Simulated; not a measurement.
Structure data:

```yaml
crystal:
  lattice:
    - [3.52841, 0.00000, 0.00000]
    - [0.00000, 3.56456, 0.00000]
    - [0.00000, 0.00000, 24.54334]
  atoms:
    - { symbol: Ti, position: [0.50000, 0.25000, 0.31248] }
    - { symbol: Si, position: [0.00000, 0.75000, 0.31826] }
    - { symbol: Si, position: [0.00000, 0.25000, 0.39008] }
    - { symbol: Ti, position: [0.50000, 0.75000, 0.41863] }
    - { symbol: Si, position: [0.50000, 0.25000, 0.49932] }
    - { symbol: Si, position: [0.00000, 0.75000, 0.50068] }
    - { symbol: Ti, position: [0.00000, 0.25000, 0.58138] }
    - { symbol: Si, position: [0.50000, 0.75000, 0.60992] }
    - { symbol: Si, position: [0.50000, 0.25000, 0.68174] }
    - { symbol: Ti, position: [0.00000, 0.75000, 0.68752] }
```

**Summarise the structure in words.**

Its composition is Ti$_{2}$Si$_{3}$. With Z = 2, the cell contains 4 Ti, 6 Si. Ti takes two kinds of site: two a cell with six Si at 2.51 to 2.60 Å; two a cell with ten Si at 2.60 to 3.03 Å. Si takes three kinds of site: two a cell with six Ti and two Si (2.51 to 3.03 Å to Ti, 2.51 Å to Si); two a cell with six Ti and two Si (2.60 Å to Ti, 2.51 Å to Si); two a cell with four Ti and four Si (2.66 to 2.68 Å to Ti, 2.51 Å to Si). Some metal-metal contacts may not be counted. The contacts within bonding distance build Ti2Si3 layers parallel to (001).

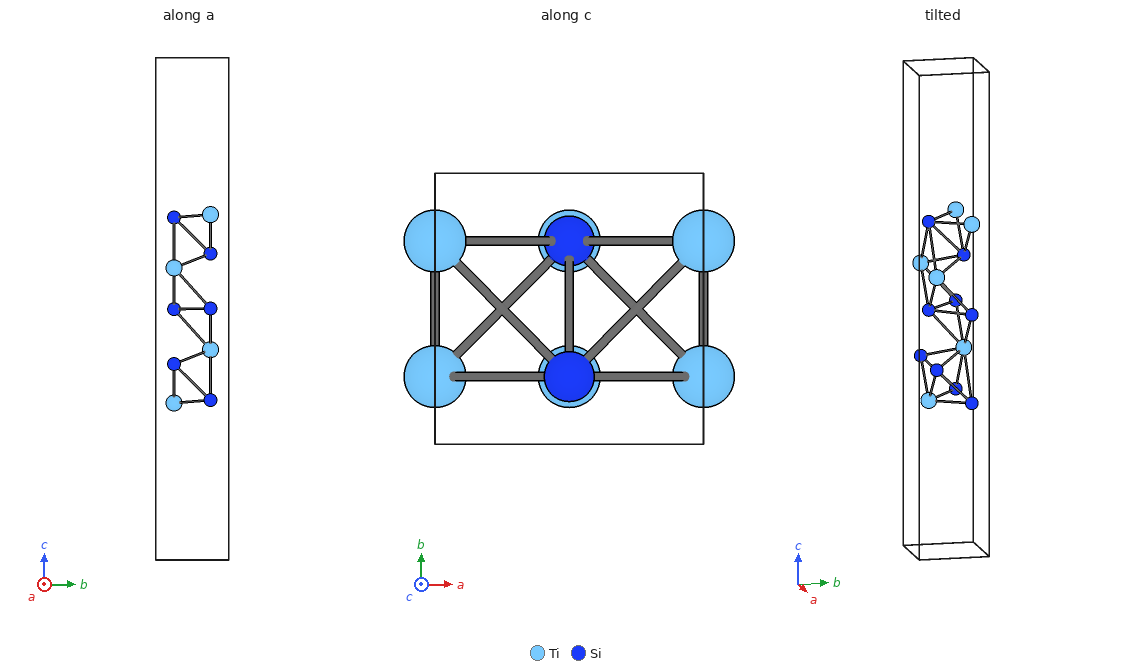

Crystal structure, ball-and-stick style, seen along the a axis, along the c axis and slightly off an axis. The parallelepiped is the simulation cell.

The initial geometry was a structure based on an entry of the Materials Project, from which, or from its relaxed cell, a slab was cut. The atoms were relaxed in a fixed cell with DFT r2SCAN, scalar-relativistic, plane waves, PAW.

Run time: the r2SCAN relaxation behind this (10 atoms in its input) needed 14 min of wall time on one thread of Arm Neoverse V2, with a peak memory of 1.3 GiB. Command: `dft run input.yaml --threads 1 --pin off --max-ram 2560MiB --backend cpu --events-out ev --progress --plain --runs-dir out`. The host was shared with other jobs. The program was a development build.
